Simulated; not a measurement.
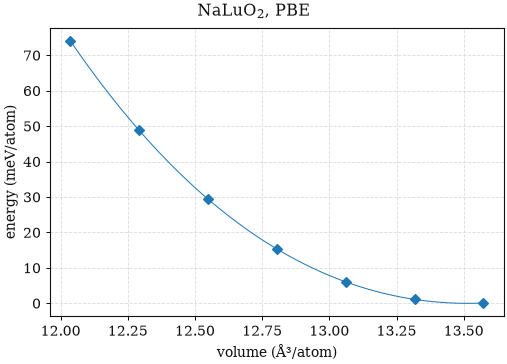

Plotted: energy against volume for NaLuO₂, space group R-3m (No. 166).

The given structure:
```
Lu Na O
1.0
     1.64701    0.95090    5.45060
    -1.64701    0.95090    5.45060
     0.00000   -1.90181    5.45060
Lu Na O
1 1 2
Direct
  0.50000 0.50000 0.50000
  0.00000 0.00000 0.00000
  0.76372 0.76372 0.76372
  0.23628 0.23628 0.23628
```

Calculation: plane-wave DFT, no spin polarisation; energies at scaled volumes of the given cell, shape and fractions fixed, counted from the fit's minimum, third-order Birch-Murnaghan fit. Level: PBE.

- k mesh: 9×9×9
- occupations: Fermi–Dirac
- smearing width: 0.05 eV
- potentials: built-in PAW
- wave cutoff: 420 eV
- density cutoff: 1680 eV

From this curve and the settings, what does the calculation give for the pressure at the same points?

The pressure falls from 17.77 GPa at volume 12.04 Å³/atom to −0.51 GPa at 13.57 Å³/atom, and changes sign near 13.52 Å³/atom.

```tsv
volume (Å³/atom)	pressure (GPa)
12.04	17.77
12.29	13.90
12.55	10.40
12.80	7.25
13.06	4.40
13.32	1.82
13.57	-0.51
```

Note: the atomic fractions, and in a volume scan the shape, are frozen while scaling, which makes layered, chain and framework solids too stiff.

The PBE equation of state behind this (4 atoms in its input) needed 31 s of wall time on 2 threads of Arm Neoverse V1. The host was shared, so the time is rough. The program was a development build.
